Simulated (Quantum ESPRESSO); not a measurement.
# A series of single points on Ti$_{3}$Al

System: Ti$_{3}$Al (P-6m2, 4 atoms in the cell).
Method: Kohn-Sham DFT of a periodic cell, LDA, GBRV 1.5 LDA, no spin polarisation (Quantum ESPRESSO 7.5).

The 7 runs differ only in the geometry, by an even scaling of the cell at fixed fractional positions. The structure derives from a Materials Project entry.

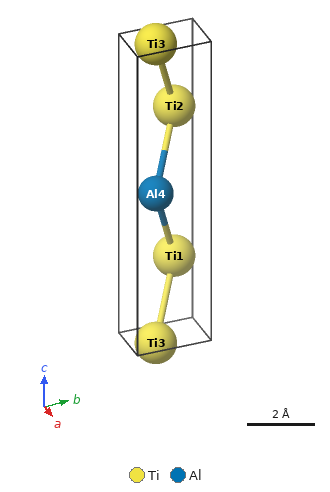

Figure 1. The structure of run 4 (ball-and-stick view of the cell of the calculation, seen slightly off an axis; atoms are numbered from 1 in the order of the input). An atom can appear more than once, as a periodic image.

### Input of run 4
```
&CONTROL
  calculation = 'scf'
  prefix = 'pwscf'
  outdir = './tmp'
  pseudo_dir = './pseudo'
  tprnfor = .true.
  tstress = .true.
  disk_io = 'nowf'
/
&SYSTEM
  ibrav = 0
  nat = 4
  ntyp = 2
  ecutwfc = 45
  ecutrho = 360
  nbnd = 28
  occupations = 'smearing'
  smearing = 'fd'
  degauss = 0.00367493
/
&ELECTRONS
  conv_thr = 8d-10
  electron_maxstep = 120
  mixing_beta = 0.5
/
ATOMIC_SPECIES
Ti    47.8670 ti_lda_v1.4.uspp.F.UPF
Al    26.9815 al_lda_v1.uspp.F.UPF
CELL_PARAMETERS angstrom
   2.9275422229    0.0000000000    0.0000000000
  -1.4637711114    2.5353259357    0.0000000000
   0.0000000000    0.0000000000    9.2263620000
ATOMIC_POSITIONS crystal
Ti     0.3333333333    0.6666666667    0.2494060000
Ti     0.3333333333    0.6666666667    0.7505940000
Ti     0.6666666667    0.3333333333    0.0000000000
Al     0.6666666667    0.3333333333    0.5000000000
K_POINTS automatic
10 10 3 0 0 0
```

Command:
```bash
OMP_NUM_THREADS=1 mpirun -n 2 pw.x -nk 2 -in pw.in > pw.out
```

Run 2 differs from it as follows:
```diff
-   2.9275422229    0.0000000000    0.0000000000
-  -1.4637711114    2.5353259357    0.0000000000
-   0.0000000000    0.0000000000    9.2263620000
+   2.8879759913    0.0000000000    0.0000000000
+  -1.4439879956    2.5010605740    0.0000000000
+   0.0000000000    0.0000000000    9.1016661466
```

### Results, with one run withheld

| run | volume per atom (Å³) | free energy per atom, from the lowest run given (meV) | pressure (GPa) |
| --- | --- | --- | --- |
| 1 | 16.093 | 0.00 | −0.28 |
| 2 | 16.435 | ? | ? |
| 3 | 16.778 | 11.53 | −5.01 |
| 4 | 17.120 | 24.38 | −7.04 |
| 5 | 17.463 | 41.36 | −8.89 |
| 6 | 17.805 | 62.08 | −10.54 |
| 7 | 18.147 | 86.16 | −12.04 |

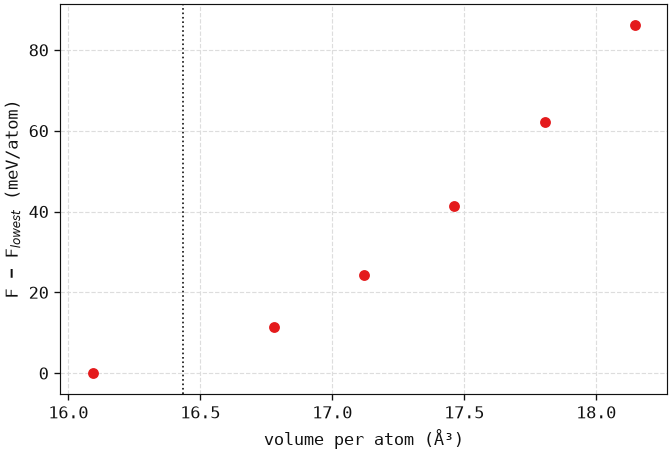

Figure 2. Free energy per atom of the runs given; the dotted line marks run 2.

Fit the runs given and predict run 2.

A cubic polynomial in V^(−2/3) (the Birch–Murnaghan form), fitted to the 6 runs given, misses them by at most 0.01 meV per atom. With x = V^(−2/3) − 0.15001 Å⁻², it reads F = 28.516 − 8075.4 x + 5.7544e+05 x² − 6.055e+05 x³ (meV per atom). At run 2 it gives 3.24 meV per atom, and the run itself gives 3.24. The slope of the fit gives a pressure −dF/dV of −2.73 GPa there, and the run prints −2.76 GPa. The fit has no minimum inside this range.

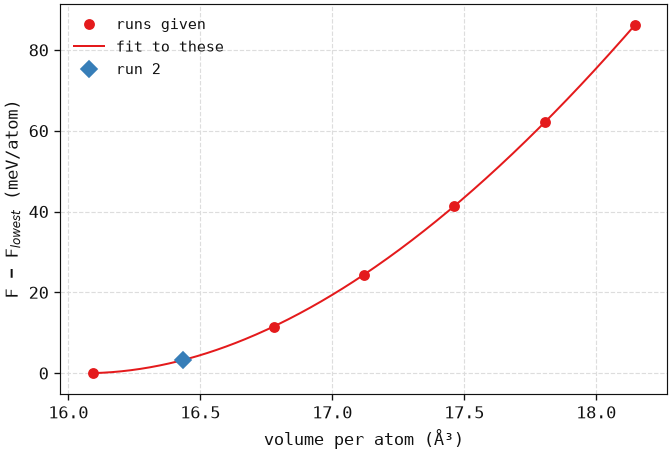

Figure 3. The fit and the withheld run.

### Some lines of the output (run 2)
```
[...]
     total energy              =    -364.39339460 Ry
     total energy              =    -364.39911148 Ry
     total energy              =    -364.40048486 Ry
     total energy              =    -364.40062022 Ry
     total energy              =    -364.40064102 Ry
     total energy              =    -364.40064097 Ry
     total energy              =    -364.40064156 Ry
     total energy              =    -364.40064158 Ry
     total energy              =    -364.40064159 Ry
     the Fermi energy is    12.1145 ev
!    total energy              =    -364.40064159 Ry
     The total energy is F=E-TS. E is the sum of the following terms:
     Computing stress (Cartesian axis) and pressure
          total   stress  (Ry/bohr**3)                   (kbar)     P=      -27.61
```

Notes on the run: negative rho.

Cost: 7 timed runs behind this (LDA single point; inputs of 4 atoms) needed 26 to 46 s of wall time each (median 31 s), on 2 MPI ranks of AMD EPYC 7R43 (Zen 3). The hosts were shared, so the times are rough.
